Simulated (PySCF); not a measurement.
## Density-of-states run, with input and output: Ta (part 2 of 3)

Continued. System: Ta (1 atom in the cell). Method: Kohn-Sham DFT of a periodic cell in Gaussian orbitals, PBEsol, DZVP-MOLOPT-SR/GTH-PBE, no spin polarisation (PySCF 2.14.0); 12×12×12 k-mesh, fermi-dirac of 0.05 eV. The structure derives from an entry of the Crystallography Open Database.

Geometry of the input (Å; fractional positions):
```
-1.6513  1.6513  1.6513
1.6513  -1.6513  1.6513
1.6513  1.6513  -1.6513
Ta 0.0000  0.0000  0.0000
```

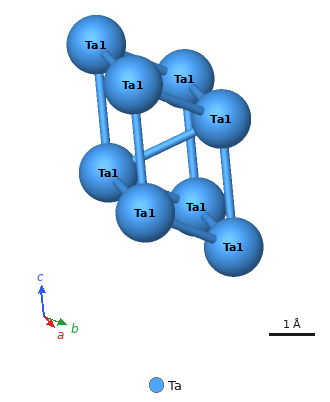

Fig. 1: The input geometry (ball-and-stick view of the cell of the calculation, seen slightly off an axis; atoms are numbered from 1 in the order of the input). An atom can appear more than once, as a periodic image.

**Output, continued**
```
WARN: Occupied band above Fermi level:
k=354, mo_e=[-1.770328 -0.574376 -0.551131 -0.538342  0.544618  0.644104  0.678107
  0.785639  0.894134  0.977216  1.105157  1.253255  1.333279  1.548838
  1.741675  1.837637  1.990466  1.997229  2.132089  2.207879  2.266628
  2.551945  2.620724  3.134328  3.427075  8.761325], mo_occ=[2.       2.       2.       2.       2.       2.       1.125686 0.
 0.       0.       0.       0.       0.       0.       0.       0.
 0.       0.       0.       0.       0.       0.       0.       0.
 0.       0.      ]

WARN: Occupied band above Fermi level:
k=359, mo_e=[-1.770328 -0.574376 -0.551131 -0.538342  0.544618  0.644104  0.678107
  0.785639  0.894134  0.977216  1.105157  1.253255  1.333279  1.548838
  1.741675  1.837637  1.990466  1.997229  2.132089  2.207879  2.266628
  2.551945  2.620724  3.134328  3.427075  8.761325], mo_occ=[2.       2.       2.       2.       2.       2.       1.125686 0.
 0.       0.       0.       0.       0.       0.       0.       0.
 0.       0.       0.       0.       0.       0.       0.       0.
 0.       0.      ]

WARN: Occupied band above Fermi level:
k=365, mo_e=[-1.770328 -0.574376 -0.551131 -0.538342  0.544618  0.644104  0.678107
  0.785639  0.894134  0.977216  1.105157  1.253255  1.333279  1.548838
  1.741675  1.837637  1.990466  1.997229  2.132089  2.207879  2.266628
  2.551945  2.620724  3.134328  3.427075  8.761325], mo_occ=[2.       2.       2.       2.       2.       2.       1.125686 0.
 0.       0.       0.       0.       0.       0.       0.       0.
 0.       0.       0.       0.       0.       0.       0.       0.
 0.       0.      ]

WARN: Occupied band above Fermi level:
k=371, mo_e=[-1.770328 -0.574376 -0.551131 -0.538342  0.544618  0.644104  0.678107
  0.785639  0.894134  0.977216  1.105157  1.253255  1.333279  1.548838
  1.741675  1.837637  1.990466  1.997229  2.132089  2.207879  2.266628
  2.551945  2.620724  3.134328  3.427075  8.761325], mo_occ=[2.       2.       2.       2.       2.       2.       1.125686 0.
 0.       0.       0.       0.       0.       0.       0.       0.
 0.       0.       0.       0.       0.       0.       0.       0.
 0.       0.      ]

WARN: Occupied band above Fermi level:
k=425, mo_e=[-1.770328 -0.574376 -0.551131 -0.538342  0.544618  0.644104  0.678107
  0.785639  0.894134  0.977216  1.105157  1.253255  1.333279  1.548838
  1.741675  1.837637  1.990466  1.997229  2.132089  2.207879  2.266628
  2.551945  2.620724  3.134328  3.427075  8.761325], mo_occ=[2.       2.       2.       2.       2.       2.       1.125686 0.
 0.       0.       0.       0.       0.       0.       0.       0.
 0.       0.       0.       0.       0.       0.       0.       0.
 0.       0.      ]

WARN: Occupied band above Fermi level:
k=426, mo_e=[-1.770328 -0.574376 -0.551131 -0.538342  0.544618  0.644104  0.678107
  0.785639  0.894134  0.977216  1.105157  1.253255  1.333279  1.548838
  1.741675  1.837637  1.990466  1.997229  2.132089  2.207879  2.266628
  2.551945  2.620724  3.134328  3.427075  8.761325], mo_occ=[2.       2.       2.       2.       2.       2.       1.125686 0.
 0.       0.       0.       0.       0.       0.       0.       0.
 0.       0.       0.       0.       0.       0.       0.       0.
 0.       0.      ]

WARN: Occupied band above Fermi level:
k=750, mo_e=[-1.770328 -0.574376 -0.551131 -0.538342  0.544618  0.644104  0.678107
  0.785639  0.894134  0.977216  1.105157  1.253255  1.333279  1.548838
  1.741675  1.837637  1.990466  1.997229  2.132089  2.207879  2.266628
  2.551945  2.620724  3.134328  3.427075  8.761325], mo_occ=[2.       2.       2.       2.       2.       2.       1.125686 0.
 0.       0.       0.       0.       0.       0.       0.       0.
 0.       0.       0.       0.       0.       0.       0.       0.
 0.       0.      ]

WARN: Occupied band above Fermi level:
k=755, mo_e=[-1.770328 -0.574376 -0.551131 -0.538342  0.544618  0.644104  0.678107
  0.785639  0.894134  0.977216  1.105157  1.253255  1.333279  1.548838
  1.741675  1.837637  1.990466  1.997229  2.132089  2.207879  2.266628
  2.551945  2.620724  3.134328  3.427075  8.761325], mo_occ=[2.       2.       2.       2.       2.       2.       1.125686 0.
 0.       0.       0.       0.       0.       0.       0.       0.
 0.       0.       0.       0.       0.       0.       0.       0.
 0.       0.      ]

WARN: Occupied band above Fermi level:
k=794, mo_e=[-1.770328 -0.574376 -0.551131 -0.538342  0.544618  0.644104  0.678107
  0.785639  0.894134  0.977216  1.105157  1.253255  1.333279  1.548838
  1.741675  1.837637  1.990466  1.997229  2.132089  2.207879  2.266628
  2.551945  2.620724  3.134328  3.427075  8.761325], mo_occ=[2.       2.       2.       2.       2.       2.       1.125686 0.
 0.       0.       0.       0.       0.       0.       0.       0.
 0.       0.       0.       0.       0.       0.       0.       0.
 0.       0.      ]

WARN: Occupied band above Fermi level:
k=803, mo_e=[-1.770328 -0.574376 -0.551131 -0.538342  0.544618  0.644104  0.678107
  0.785639  0.894134  0.977216  1.105157  1.253255  1.333279  1.548838
  1.741675  1.837637  1.990466  1.997229  2.132089  2.207879  2.266628
  2.551945  2.620724  3.134328  3.427075  8.761325], mo_occ=[2.       2.       2.       2.       2.       2.       1.125686 0.
 0.       0.       0.       0.       0.       0.       0.       0.
 0.       0.       0.       0.       0.       0.       0.       0.
 0.       0.      ]

WARN: Occupied band above Fermi level:
k=854, mo_e=[-1.770328 -0.574376 -0.551131 -0.538342  0.544618  0.644104  0.678107
  0.785639  0.894134  0.977216  1.105157  1.253255  1.333279  1.548838
  1.741675  1.837637  1.990466  1.997229  2.132089  2.207879  2.266628
  2.551945  2.620724  3.134328  3.427075  8.761325], mo_occ=[2.       2.       2.       2.       2.       2.       1.125686 0.
 0.       0.       0.       0.       0.       0.       0.       0.
 0.       0.       0.       0.       0.       0.       0.       0.
 0.       0.      ]

WARN: Occupied band above Fermi level:
k=858, mo_e=[-1.770328 -0.574376 -0.551131 -0.538342  0.544618  0.644104  0.678107
  0.785639  0.894134  0.977216  1.105157  1.253255  1.333279  1.548838
  1.741675  1.837637  1.990466  1.997229  2.132089  2.207879  2.266628
  2.551945  2.620724  3.134328  3.427075  8.761325], mo_occ=[2.       2.       2.       2.       2.       2.       1.125686 0.
 0.       0.       0.       0.       0.       0.       0.       0.
 0.       0.       0.       0.       0.       0.       0.       0.
 0.       0.      ]

WARN: Occupied band above Fermi level:
k=883, mo_e=[-1.770328 -0.574376 -0.551131 -0.538342  0.544618  0.644104  0.678107
  0.785639  0.894134  0.977216  1.105157  1.253255  1.333279  1.548838
  1.741675  1.837637  1.990466  1.997229  2.132089  2.207879  2.266628
  2.551945  2.620724  3.134328  3.427075  8.761325], mo_occ=[2.       2.       2.       2.       2.       2.       1.125686 0.
 0.       0.       0.       0.       0.       0.       0.       0.
 0.       0.       0.       0.       0.       0.       0.       0.
 0.       0.      ]

WARN: Occupied band above Fermi level:
k=886, mo_e=[-1.770328 -0.574376 -0.551131 -0.538342  0.544618  0.644104  0.678107
  0.785639  0.894134  0.977216  1.105157  1.253255  1.333279  1.548838
  1.741675  1.837637  1.990466  1.997229  2.132089  2.207879  2.266628
  2.551945  2.620724  3.134328  3.427075  8.761325], mo_occ=[2.       2.       2.       2.       2.       2.       1.125686 0.
 0.       0.       0.       0.       0.       0.       0.       0.
 0.       0.       0.       0.       0.       0.       0.       0.
 0.       0.      ]

WARN: Occupied band above Fermi level:
k=893, mo_e=[-1.770328 -0.574376 -0.551131 -0.538342  0.544618  0.644104  0.678107
  0.785639  0.894134  0.977216  1.105157  1.253255  1.333279  1.548838
  1.741675  1.837637  1.990466  1.997229  2.132089  2.207879  2.266628
  2.551945  2.620724  3.134328  3.427075  8.761325], mo_occ=[2.       2.       2.       2.       2.       2.       1.125686 0.
 0.       0.       0.       0.       0.       0.       0.       0.
 0.       0.       0.       0.       0.       0.       0.       0.
 0.       0.      ]

WARN: Occupied band above Fermi level:
k=899, mo_e=[-1.770328 -0.574376 -0.551131 -0.538342  0.544618  0.644104  0.678107
  0.785639  0.894134  0.977216  1.105157  1.253255  1.333279  1.548838
  1.741675  1.837637  1.990466  1.997229  2.132089  2.207879  2.266628
  2.551945  2.620724  3.134328  3.427075  8.761325], mo_occ=[2.       2.       2.       2.       2.       2.       1.125686 0.
 0.       0.       0.       0.       0.       0.       0.       0.
 0.       0.       0.       0.       0.       0.       0.       0.
 0.       0.      ]

WARN: Occupied band above Fermi level:
k=926, mo_e=[-1.770328 -0.574376 -0.551131 -0.538342  0.544618  0.644104  0.678107
  0.785639  0.894134  0.977216  1.105157  1.253255  1.333279  1.548838
  1.741675  1.837637  1.990466  1.997229  2.132089  2.207879  2.266628
  2.551945  2.620724  3.134328  3.427075  8.761325], mo_occ=[2.       2.       2.       2.       2.       2.       1.125686 0.
 0.       0.       0.       0.       0.       0.       0.       0.
 0.       0.       0.       0.       0.       0.       0.       0.
 0.       0.      ]

WARN: Occupied band above Fermi level:
k=935, mo_e=[-1.770328 -0.574376 -0.551131 -0.538342  0.544618  0.644104  0.678107
  0.785639  0.894134  0.977216  1.105157  1.253255  1.333279  1.548838
  1.741675  1.837637  1.990466  1.997229  2.132089  2.207879  2.266628
  2.551945  2.620724  3.134328  3.427075  8.761325], mo_occ=[2.       2.       2.       2.       2.       2.       1.125686 0.
 0.       0.       0.       0.       0.       0.       0.       0.
 0.       0.       0.       0.       0.       0.       0.       0.
 0.       0.      ]

WARN: Occupied band above Fermi level:
k=949, mo_e=[-1.770328 -0.574376 -0.551131 -0.538342  0.544618  0.644104  0.678107
  0.785639  0.894134  0.977216  1.105157  1.253255  1.333279  1.548838
  1.741675  1.837637  1.990466  1.997229  2.132089  2.207879  2.266628
  2.551945  2.620724  3.134328  3.427075  8.761325], mo_occ=[2.       2.       2.       2.       2.       2.       1.125686 0.
 0.       0.       0.       0.       0.       0.       0.       0.
 0.       0.       0.       0.       0.       0.       0.       0.
 0.       0.      ]

WARN: Occupied band above Fermi level:
k=958, mo_e=[-1.770328 -0.574376 -0.551131 -0.538342  0.544618  0.644104  0.678107
  0.785639  0.894134  0.977216  1.105157  1.253255  1.333279  1.548838
  1.741675  1.837637  1.990466  1.997229  2.132089  2.207879  2.266628
  2.551945  2.620724  3.134328  3.427075  8.761325], mo_occ=[2.       2.       2.       2.       2.       2.       1.125686 0.
 0.       0.       0.       0.       0.       0.       0.       0.
 0.       0.       0.       0.       0.       0.       0.       0.
 0.       0.      ]

WARN: Occupied band above Fermi level:
k=985, mo_e=[-1.770328 -0.574376 -0.551131 -0.538342  0.544618  0.644104  0.678107
  0.785639  0.894134  0.977216  1.105157  1.253255  1.333279  1.548838
  1.741675  1.837637  1.990466  1.997229  2.132089  2.207879  2.266628
  2.551945  2.620724  3.134328  3.427075  8.761325], mo_occ=[2.       2.       2.       2.       2.       2.       1.125686 0.
 0.       0.       0.       0.       0.       0.       0.       0.
 0.       0.       0.       0.       0.       0.       0.       0.
 0.       0.      ]

WARN: Occupied band above Fermi level:
k=991, mo_e=[-1.770328 -0.574376 -0.551131 -0.538342  0.544618  0.644104  0.678107
  0.785639  0.894134  0.977216  1.105157  1.253255  1.333279  1.548838
  1.741675  1.837637  1.990466  1.997229  2.132089  2.207879  2.266628
  2.551945  2.620724  3.134328  3.427075  8.761325], mo_occ=[2.       2.       2.       2.       2.       2.       1.125686 0.
 0.       0.       0.       0.       0.       0.       0.       0.
 0.       0.       0.       0.       0.       0.       0.       0.
 0.       0.      ]

WARN: Occupied band above Fermi level:
k=998, mo_e=[-1.770328 -0.574376 -0.551131 -0.538342  0.544618  0.644104  0.678107
  0.785639  0.894134  0.977216  1.105157  1.253255  1.333279  1.548838
  1.741675  1.837637  1.990466  1.997229  2.132089  2.207879  2.266628
  2.551945  2.620724  3.134328  3.427075  8.761325], mo_occ=[2.       2.       2.       2.       2.       2.       1.125686 0.
 0.       0.       0.       0.       0.       0.       0.       0.
 0.       0.       0.       0.       0.       0.       0.       0.
 0.       0.      ]

WARN: Occupied band above Fermi level:
k=1001, mo_e=[-1.770328 -0.574376 -0.551131 -0.538342  0.544618  0.644104  0.678107
  0.785639  0.894134  0.977216  1.105157  1.253255  1.333279  1.548838
  1.741675  1.837637  1.990466  1.997229  2.132089  2.207879  2.266628
  2.551945  2.620724  3.134328  3.427075  8.761325], mo_occ=[2.       2.       2.       2.       2.       2.       1.125686 0.
 0.       0.       0.       0.       0.       0.       0.       0.
 0.       0.       0.       0.       0.       0.       0.       0.
 0.       0.      ]

WARN: Occupied band above Fermi level:
k=1026, mo_e=[-1.770328 -0.574376 -0.551131 -0.538342  0.544618  0.644104  0.678107
  0.785639  0.894134  0.977216  1.105157  1.253255  1.333279  1.548838
  1.741675  1.837637  1.990466  1.997229  2.132089  2.207879  2.266628
  2.551945  2.620724  3.134328  3.427075  8.761325], mo_occ=[2.       2.       2.       2.       2.       2.       1.125686 0.
 0.       0.       0.       0.       0.       0.       0.       0.
 0.       0.       0.       0.       0.       0.       0.       0.
 0.       0.      ]

WARN: Occupied band above Fermi level:
k=1030, mo_e=[-1.770328 -0.574376 -0.551131 -0.538342  0.544618  0.644104  0.678107
  0.785639  0.894134  0.977216  1.105157  1.253255  1.333279  1.548838
  1.741675  1.837637  1.990466  1.997229  2.132089  2.207879  2.266628
  2.551945  2.620724  3.134328  3.427075  8.761325], mo_occ=[2.       2.       2.       2.       2.       2.       1.125686 0.
 0.       0.       0.       0.       0.       0.       0.       0.
 0.       0.       0.       0.       0.       0.       0.       0.
 0.       0.      ]

WARN: Occupied band above Fermi level:
k=1081, mo_e=[-1.770328 -0.574376 -0.551131 -0.538342  0.544618  0.644104  0.678107
  0.785639  0.894134  0.977216  1.105157  1.253255  1.333279  1.548838
  1.741675  1.837637  1.990466  1.997229  2.132089  2.207879  2.266628
  2.551945  2.620724  3.134328  3.427075  8.761325], mo_occ=[2.       2.       2.       2.       2.       2.       1.125686 0.
 0.       0.       0.       0.       0.       0.       0.       0.
 0.       0.       0.       0.       0.       0.       0.       0.
 0.       0.      ]

WARN: Occupied band above Fermi level:
k=1090, mo_e=[-1.770328 -0.574376 -0.551131 -0.538342  0.544618  0.644104  0.678107
  0.785639  0.894134  0.977216  1.105157  1.253255  1.333279  1.548838
  1.741675  1.837637  1.990466  1.997229  2.132089  2.207879  2.266628
  2.551945  2.620724  3.134328  3.427075  8.761325], mo_occ=[2.       2.       2.       2.       2.       2.       1.125686 0.
 0.       0.       0.       0.       0.       0.       0.       0.
 0.       0.       0.       0.       0.       0.       0.       0.
 0.       0.      ]

WARN: Occupied band above Fermi level:
k=1129, mo_e=[-1.770328 -0.574376 -0.551131 -0.538342  0.544618  0.644104  0.678107
  0.785639  0.894134  0.977216  1.105157  1.253255  1.333279  1.548838
  1.741675  1.837637  1.990466  1.997229  2.132089  2.207879  2.266628
  2.551945  2.620724  3.134328  3.427075  8.761325], mo_occ=[2.       2.       2.       2.       2.       2.       1.125686 0.
 0.       0.       0.       0.       0.       0.       0.       0.
 0.       0.       0.       0.       0.       0.       0.       0.
 0.       0.      ]

WARN: Occupied band above Fermi level:
k=1134, mo_e=[-1.770328 -0.574376 -0.551131 -0.538342  0.544618  0.644104  0.678107
  0.785639  0.894134  0.977216  1.105157  1.253255  1.333279  1.548838
  1.741675  1.837637  1.990466  1.997229  2.132089  2.207879  2.266628
  2.551945  2.620724  3.134328  3.427075  8.761325], mo_occ=[2.       2.       2.       2.       2.       2.       1.125686 0.
 0.       0.       0.       0.       0.       0.       0.       0.
 0.       0.       0.       0.       0.       0.       0.       0.
 0.       0.      ]

WARN: Occupied band above Fermi level:
k=1458, mo_e=[-1.770328 -0.574376 -0.551131 -0.538342  0.544618  0.644104  0.678107
  0.785639  0.894134  0.977216  1.105157  1.253255  1.333279  1.548838
  1.741675  1.837637  1.990466  1.997229  2.132089  2.207879  2.266628
  2.551945  2.620724  3.134328  3.427075  8.761325], mo_occ=[2.       2.       2.       2.       2.       2.       1.125686 0.
 0.       0.       0.       0.       0.       0.       0.       0.
 0.       0.       0.       0.       0.       0.       0.       0.
 0.       0.      ]
```

Run time: a run of the PySCF calculation behind this took 7.7 min of wall time on 4 threads of AMD EPYC (Zen 3). The host was shared with other jobs.
